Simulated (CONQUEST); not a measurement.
# Molecular dynamics of NaCl (part 3 of 4)

Continued. System: NaCl (Immm, 4 atoms in the cell). Method: Kohn-Sham DFT of a periodic cell, PBE with D2, PseudoDojo NC PBE, spin-polarised (CONQUEST 1.3); 4×4×3 k-mesh, methfessel-paxton of 0.05 eV, collinear spins. The structure derives from a Materials Project entry. It belongs to a series of runs on one base structure; here: edges of the box strained at random at fixed volume.

Geometry of the input (Å; fractional positions):
```
3.9968  0.0000  0.0000
0.0000  3.9758  0.0000
0.0000  0.0000  5.4908
Cl 0.0000  0.0000  0.5000
Cl 0.5000  0.5000  0.0000
Na 0.0000  0.0000  0.0000
Na 0.5000  0.5000  0.5000
```

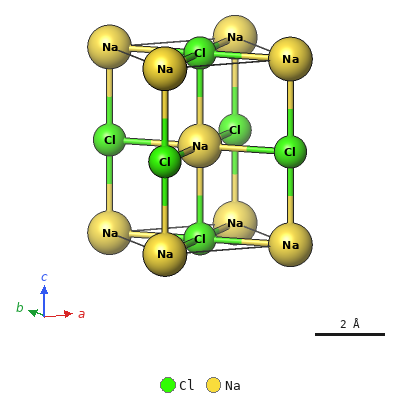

**Figure 1.** The starting structure (ball-and-stick view of the cell of the calculation, seen slightly off an axis).

Output, continued:
```
      PulayMixSC: Starting Pulay mixing, A_up =  0.300 A_dn =  0.300
      PulayMixSC: Spin populations are to be relaxed.
          Harris-Foulkes Energy            :      -124.434813240515794 Ha
          Free Energy (E-TS)               :      -124.434808067491559 Ha
      PulayMixSC: Pulay iteration     1 residual:              0.15081E-04
          Harris-Foulkes Energy            :      -124.434812722132548 Ha
          Free Energy (E-TS)               :      -124.434807541706775 Ha
      PulayMixSC: Pulay iteration     2 residual:              0.10166E-04
          Harris-Foulkes Energy            :      -124.434812292347729 Ha
          Free Energy (E-TS)               :      -124.434807102708632 Ha
      PulayMixSC: Pulay iteration     3 residual:              0.12329E-05
      PulayMixSC: Reached SCF tolerance of  0.12329E-05 after      3 iterations
      | Number of electrons (u/d)=        16.000003       16.000003
      | GS Energy with kT -> 0   =      -124.434808400118399 Ha
      | Free Energy as E-TS      =      -124.434807102708632 Ha
      |* Harris-Foulkes energy   =      -124.434812292347729 Ha
      |* DFT total energy        =      -124.434812282120475 Ha

      force: Maximum force :        0.01620407(Ha/A ) on atom         1 in z direction
      force: Force Residual:        0.01850494 Ha/A
      force: Total stress:         -0.22308387    -0.16339365    -2.16536957 GPa
      force: Average pressure:      0.85061570 GPa

      get_E_and_F: Change in energy during last step of electronic optimisation:  0.42978E-06
    integrate_pt: second call

    MD step:     12 KE:         0.00680832 Ha IntEnergy:        -124.43481229 Ha TotalEnergy:        -124.42800397 Ha
    Ionic temperature       :    358.32157465 K
    Maximum force:               0.01620407 Ha/A
    Force Residual:              0.01850494 Ha/A
    Energy change:               0.00059654 Ha
    Conserved quantity H'   :   -124.42476052 Ha
    Components of conserved quantity
    Kinetic energy          :      0.00680832 Ha
    Potential energy        :   -124.43481229 Ha
    Nose-Hoover energy      :     -0.00023836 Ha

      Simulation cell dimensions:     3.9968 A  x     3.9758 A  x     5.4908 A

      Atomic coordinates (A )
         Atom         X         Y         Z  Species
            1    7.5035    0.0940    5.2744        1
            2    3.8292    3.7643    0.0087        2
            3    7.3821    0.0849   10.1765        3
            4    3.9389    3.5121    5.2409        3
    get_T_and_KE: KE:     0.008595 Ha
    get_T_and_KE: T:    452.341474 K
    get_P_and_stress:  P:     1.136924 GPa
    get_P_and_stress: PV:     0.000000 Ha
    write_md_data: starting

    md_run: iteration    13
    integrate_pt: first call
    update_pos_and_box: starting

    Screened ion int: energy:     -99.323028938433 Ha

      PulayMixSC: Starting Pulay mixing, A_up =  0.300 A_dn =  0.300
      PulayMixSC: Spin populations are to be relaxed.
          Harris-Foulkes Energy            :      -124.433896115443616 Ha
          Free Energy (E-TS)               :      -124.433890920026499 Ha
      PulayMixSC: Pulay iteration     1 residual:              0.18538E-04
          Harris-Foulkes Energy            :      -124.433895248116315 Ha
          Free Energy (E-TS)               :      -124.433890035562712 Ha
      PulayMixSC: Pulay iteration     2 residual:              0.12276E-04
          Harris-Foulkes Energy            :      -124.433894656304375 Ha
          Free Energy (E-TS)               :      -124.433889423229161 Ha
      PulayMixSC: Pulay iteration     3 residual:              0.20065E-05
      PulayMixSC: Reached SCF tolerance of  0.20065E-05 after      3 iterations
      | Number of electrons (u/d)=        16.000003       16.000003
      | GS Energy with kT -> 0   =      -124.433890731497968 Ha
      | Free Energy as E-TS      =      -124.433889423229161 Ha
      |* Harris-Foulkes energy   =      -124.433894656304375 Ha
      |* DFT total energy        =      -124.433894630091999 Ha

      force: Maximum force :        0.01873786(Ha/A ) on atom         4 in y direction
      force: Force Residual:        0.02200920 Ha/A
      force: Total stress:         -0.39596710    -0.21262320    -2.18813623 GPa
      force: Average pressure:      0.93224218 GPa

      get_E_and_F: Change in energy during last step of electronic optimisation:  0.59181E-06
    integrate_pt: second call

    MD step:     13 KE:         0.00891993 Ha IntEnergy:        -124.43389466 Ha TotalEnergy:        -124.42497473 Ha
    Ionic temperature       :    469.45535022 K
    Maximum force:               0.01873786 Ha/A
    Force Residual:              0.02200920 Ha/A
    Energy change:               0.00091764 Ha
    Conserved quantity H'   :   -124.42521309 Ha
    Components of conserved quantity
    Kinetic energy          :      0.00891993 Ha
    Potential energy        :   -124.43389466 Ha
    Nose-Hoover energy      :     -0.00134399 Ha

      Simulation cell dimensions:     3.9968 A  x     3.9758 A  x     5.4908 A

      Atomic coordinates (A )
         Atom         X         Y         Z  Species
            1    7.5003    0.1051    5.2818        1
            2    3.8358    3.7675    0.0093        2
            3    7.3613    0.0966   10.1520        3
            4    3.9543    3.4782    5.2534        3
    get_T_and_KE: KE:     0.008650 Ha
    get_T_and_KE: T:    455.273696 K
    get_P_and_stress:  P:     1.220407 GPa
    get_P_and_stress: PV:     0.000000 Ha
    write_md_data: starting

    md_run: iteration    14
    integrate_pt: first call
    update_pos_and_box: starting

    Screened ion int: energy:     -99.317964282868 Ha

      PulayMixSC: Starting Pulay mixing, A_up =  0.300 A_dn =  0.300
      PulayMixSC: Spin populations are to be relaxed.
          Harris-Foulkes Energy            :      -124.432923945929147 Ha
          Free Energy (E-TS)               :      -124.432918724857061 Ha
      PulayMixSC: Pulay iteration     1 residual:              0.15638E-04
          Harris-Foulkes Energy            :      -124.432923231409319 Ha
          Free Energy (E-TS)               :      -124.432917992154515 Ha
      PulayMixSC: Pulay iteration     2 residual:              0.10254E-04
          Harris-Foulkes Energy            :      -124.432922831759683 Ha
          Free Energy (E-TS)               :      -124.432917570609831 Ha
      PulayMixSC: Pulay iteration     3 residual:              0.18692E-05
      PulayMixSC: Reached SCF tolerance of  0.18692E-05 after      3 iterations
      | Number of electrons (u/d)=        16.000002       16.000002
      | GS Energy with kT -> 0   =      -124.432918885897294 Ha
      | Free Energy as E-TS      =      -124.432917570609831 Ha
      |* Harris-Foulkes energy   =      -124.432922831759683 Ha
      |* DFT total energy        =      -124.432922810008094 Ha

      force: Maximum force :        0.02222086(Ha/A ) on atom         3 in z direction
      force: Force Residual:        0.02566323 Ha/A
      force: Total stress:         -0.49153240    -0.28914387    -2.23847872 GPa
      force: Average pressure:      1.00638499 GPa

      get_E_and_F: Change in energy during last step of electronic optimisation:  0.39965E-06
    integrate_pt: second call

    MD step:     14 KE:         0.00594209 Ha IntEnergy:        -124.43292283 Ha TotalEnergy:        -124.42698074 Ha
    Ionic temperature       :    312.73168466 K
    Maximum force:               0.02222086 Ha/A
    Force Residual:              0.02566323 Ha/A
    Energy change:               0.00097182 Ha
    Conserved quantity H'   :   -124.42832474 Ha
    Components of conserved quantity
    Kinetic energy          :      0.00594209 Ha
    Potential energy        :   -124.43292283 Ha
    Nose-Hoover energy      :      0.00324430 Ha

      Simulation cell dimensions:     3.9968 A  x     3.9758 A  x     5.4908 A

      Atomic coordinates (A )
         Atom         X         Y         Z  Species
            1    7.4982    0.1140    5.2873        1
            2    3.8409    3.7706    0.0098        2
            3    7.3441    0.1064   10.1318        3
            4    3.9670    3.4500    5.2641        3
    get_T_and_KE: KE:     0.003927 Ha
    get_T_and_KE: T:    206.659484 K
    get_P_and_stress:  P:     1.137190 GPa
    get_P_and_stress: PV:     0.000000 Ha
    write_md_data: starting

    md_run: iteration    15
    integrate_pt: first call
    update_pos_and_box: starting

    Screened ion int: energy:     -99.314856727700 Ha

      PulayMixSC: Starting Pulay mixing, A_up =  0.300 A_dn =  0.300
      PulayMixSC: Spin populations are to be relaxed.
          Harris-Foulkes Energy            :      -124.432291183672973 Ha
          Free Energy (E-TS)               :      -124.432285936209325 Ha
      PulayMixSC: Pulay iteration     1 residual:              0.92644E-05
      PulayMixSC: reached SCF residual of  0.92644E-05 after      1 iterations
      | Number of electrons (u/d)=        16.000000       16.000000
      | GS Energy with kT -> 0   =      -124.432287248075227 Ha
      | Free Energy as E-TS      =      -124.432285936209325 Ha
      |* Harris-Foulkes energy   =      -124.432291183672973 Ha
      |* DFT total energy        =      -124.432290708361975 Ha

      force: Maximum force :        0.02616904(Ha/A ) on atom         3 in z direction
      force: Force Residual:        0.02706993 Ha/A
      force: Total stress:         -0.55907476    -0.39066089    -2.30976974 GPa
      force: Average pressure:      1.08650180 GPa

      get_E_and_F: Change in energy during last step of electronic optimisation: -0.12443E+03
    integrate_pt: second call

    MD step:     15 KE:         0.00190010 Ha IntEnergy:        -124.43229118 Ha TotalEnergy:        -124.43039109 Ha
    Ionic temperature       :    100.00198334 K
    Maximum force:               0.02616904 Ha/A
    Force Residual:              0.02706993 Ha/A
    Energy change:               0.00063165 Ha
    Conserved quantity H'   :   -124.42714679 Ha
    Components of conserved quantity
    Kinetic energy          :      0.00190010 Ha
    Potential energy        :   -124.43229118 Ha
    Nose-Hoover energy      :      0.00610709 Ha

      Simulation cell dimensions:     3.9968 A  x     3.9758 A  x     5.4908 A

      Atomic coordinates (A )
         Atom         X         Y         Z  Species
            1    7.4974    0.1189    5.2901        1
            2    3.8437    3.7729    0.0103        2
            3    7.3341    0.1124   10.1203        3
            4    3.9743    3.4330    5.2707        3
    get_T_and_KE: KE:     0.001504 Ha
    get_T_and_KE: T:     79.157260 K
    get_P_and_stress:  P:     1.136604 GPa
    get_P_and_stress: PV:     0.000000 Ha
    write_md_data: starting

    md_run: iteration    16
    integrate_pt: first call
    update_pos_and_box: starting

    Screened ion int: energy:     -99.312596313583 Ha

      PulayMixSC: Starting Pulay mixing, A_up =  0.300 A_dn =  0.300
      PulayMixSC: Spin populations are to be relaxed.
          Harris-Foulkes Energy            :      -124.431812344606499 Ha
          Free Energy (E-TS)               :      -124.431807057858649 Ha
      PulayMixSC: Pulay iteration     1 residual:              0.55823E-05
      PulayMixSC: reached SCF residual of  0.55823E-05 after      1 iterations
      | Number of electrons (u/d)=        16.000000       16.000000
      | GS Energy with kT -> 0   =      -124.431808379545615 Ha
      | Free Energy as E-TS      =      -124.431807057858649 Ha
      |* Harris-Foulkes energy   =      -124.431812344606499 Ha
      |* DFT total energy        =      -124.431812213067303 Ha

      force: Maximum force :        0.02845013(Ha/A ) on atom         3 in z direction
      force: Force Residual:        0.02901437 Ha/A
      force: Total stress:         -0.57232814    -0.42453670    -2.33162759 GPa
      force: Average pressure:      1.10949748 GPa

      get_E_and_F: Change in energy during last step of electronic optimisation: -0.12443E+03
    integrate_pt: second call

    MD step:     16 KE:         0.00095027 Ha IntEnergy:        -124.43181234 Ha TotalEnergy:        -124.43086208 Ha
    Ionic temperature       :     50.01250993 K
    Maximum force:               0.02845013 Ha/A
    Force Residual:              0.02901437 Ha/A
    Energy change:               0.00047884 Ha
    Conserved quantity H'   :   -124.42475499 Ha
    Components of conserved quantity
    Kinetic energy          :      0.00095027 Ha
    Potential energy        :   -124.43181234 Ha
    Nose-Hoover energy      :      0.00825778 Ha

      Simulation cell dimensions:     3.9968 A  x     3.9758 A  x     5.4908 A

      Atomic coordinates (A )
         Atom         X         Y         Z  Species
            1    7.4972    0.1221    5.2915        1
            2    3.8453    3.7751    0.0108        2
            3    7.3270    0.1171   10.1123        3
            4    3.9793    3.4201    5.2758        3
    get_T_and_KE: KE:     0.001006 Ha
    get_T_and_KE: T:     52.963462 K
    get_P_and_stress:  P:     1.143021 GPa
    get_P_and_stress: PV:     0.000000 Ha
    write_md_data: starting

    md_run: iteration    17
    integrate_pt: first call
    update_pos_and_box: starting

    Screened ion int: energy:     -99.310701730546 Ha

      PulayMixSC: Starting Pulay mixing, A_up =  0.300 A_dn =  0.300
      PulayMixSC: Spin populations are to be relaxed.
          Harris-Foulkes Energy            :      -124.431392288834587 Ha
          Free Energy (E-TS)               :      -124.431387004984572 Ha
      PulayMixSC: Pulay iteration     1 residual:              0.53596E-05
      PulayMixSC: reached SCF residual of  0.53596E-05 after      1 iterations
      | Number of electrons (u/d)=        16.000000       16.000000
      | GS Energy with kT -> 0   =      -124.431388325947083 Ha
      | Free Energy as E-TS      =      -124.431387004984572 Ha
      |* Harris-Foulkes energy   =      -124.431392288834587 Ha
      |* DFT total energy        =      -124.431392136782520 Ha

      force: Maximum force :        0.03030390(Ha/A ) on atom         3 in z direction
      force: Force Residual:        0.03055122 Ha/A
      force: Total stress:         -0.61153907    -0.48395905    -2.37180226 GPa
      force: Average pressure:      1.15576680 GPa

      get_E_and_F: Change in energy during last step of electronic optimisation: -0.12443E+03
    integrate_pt: second call

    MD step:     17 KE:         0.00074584 Ha IntEnergy:        -124.43139229 Ha TotalEnergy:        -124.43064645 Ha
    Ionic temperature       :     39.25332457 K
    Maximum force:               0.03030390 Ha/A
    Force Residual:              0.03055122 Ha/A
    Energy change:               0.00042006 Ha
    Conserved quantity H'   :   -124.42238867 Ha
    Components of conserved quantity
    Kinetic energy          :      0.00074584 Ha
    Potential energy        :   -124.43139229 Ha
    Nose-Hoover energy      :      0.00834566 Ha

      Simulation cell dimensions:     3.9968 A  x     3.9758 A  x     5.4908 A

      Atomic coordinates (A )
         Atom         X         Y         Z  Species
            1    7.4978    0.1245    5.2919        1
            2    3.8463    3.7777    0.0115        2
            3    7.3210    0.1220   10.1060        3
            4    3.9833    3.4078    5.2804        3
    get_T_and_KE: KE:     0.000959 Ha
    get_T_and_KE: T:     50.447845 K
    get_P_and_stress:  P:     1.187698 GPa
    get_P_and_stress: PV:     0.000000 Ha
    write_md_data: starting

    md_run: iteration    18
    integrate_pt: first call
    update_pos_and_box: starting

    Screened ion int: energy:     -99.308908231771 Ha

      PulayMixSC: Starting Pulay mixing, A_up =  0.300 A_dn =  0.300
      PulayMixSC: Spin populations are to be relaxed.
          Harris-Foulkes Energy            :      -124.430974427521548 Ha
          Free Energy (E-TS)               :      -124.430969115943199 Ha
      PulayMixSC: Pulay iteration     1 residual:              0.49900E-05
      PulayMixSC: reached SCF residual of  0.49900E-05 after      1 iterations
      | Number of electrons (u/d)=        16.000000       16.000000
      | GS Energy with kT -> 0   =      -124.430970443837793 Ha
      | Free Energy as E-TS      =      -124.430969115943199 Ha
      |* Harris-Foulkes energy   =      -124.430974427521548 Ha
      |* DFT total energy        =      -124.430974329194555 Ha

      force: Maximum force :        0.03193283(Ha/A ) on atom         3 in z direction
      force: Force Residual:        0.03205348 Ha/A
      force: Total stress:         -0.64810122    -0.52937738    -2.39031140 GPa
      force: Average pressure:      1.18926333 GPa

      get_E_and_F: Change in energy during last step of electronic optimisation: -0.12443E+03
    integrate_pt: second call

    MD step:     18 KE:         0.00093443 Ha IntEnergy:        -124.43097443 Ha TotalEnergy:        -124.43003999 Ha
    Ionic temperature       :     49.17922691 K
    Maximum force:               0.03193283 Ha/A
    Force Residual:              0.03205348 Ha/A
    Energy change:               0.00041786 Ha
    Conserved quantity H'   :   -124.42169433 Ha
    Components of conserved quantity
    Kinetic energy          :      0.00093443 Ha
    Potential energy        :   -124.43097443 Ha
    Nose-Hoover energy      :      0.00782458 Ha

      Simulation cell dimensions:     3.9968 A  x     3.9758 A  x     5.4908 A

      Atomic coordinates (A )
         Atom         X         Y         Z  Species
            1    7.4993    0.1262    5.2912        1
            2    3.8465    3.7814    0.0126        2
            3    7.3149    0.1279   10.1007        3
            4    3.9870    3.3936    5.2850        3
    get_T_and_KE: KE:     0.001364 Ha
    get_T_and_KE: T:     71.808234 K
    get_P_and_stress:  P:     1.234714 GPa
    get_P_and_stress: PV:     0.000000 Ha
    write_md_data: starting

    md_run: iteration    19
    integrate_pt: first call
    update_pos_and_box: starting

    Screened ion int: energy:     -99.307198689418 Ha

      PulayMixSC: Starting Pulay mixing, A_up =  0.300 A_dn =  0.300
      PulayMixSC: Spin populations are to be relaxed.
          Harris-Foulkes Energy            :      -124.430568120430095 Ha
          Free Energy (E-TS)               :      -124.430562804565355 Ha
      PulayMixSC: Pulay iteration     1 residual:              0.58500E-05
      PulayMixSC: reached SCF residual of  0.58500E-05 after      1 iterations
      | Number of electrons (u/d)=        16.000000       16.000000
      | GS Energy with kT -> 0   =      -124.430564133531547 Ha
      | Free Energy as E-TS      =      -124.430562804565355 Ha
      |* Harris-Foulkes energy   =      -124.430568120430095 Ha
      |* DFT total energy        =      -124.430567974313774 Ha

      force: Maximum force :        0.03314776(Ha/A ) on atom         3 in z direction
      force: Force Residual:        0.03298311 Ha/A
      force: Total stress:         -0.69629334    -0.57316395    -2.38205544 GPa
      force: Average pressure:      1.21717091 GPa

      get_E_and_F: Change in energy during last step of electronic optimisation: -0.12443E+03
    integrate_pt: second call
```

Cost: the PBE+D2 dynamics run behind this needed 5.7 min of wall time on one thread of Intel Xeon Platinum 8259CL (Skylake/Cascade Lake). Command: `Conquest`. The host was shared, so the time is rough.
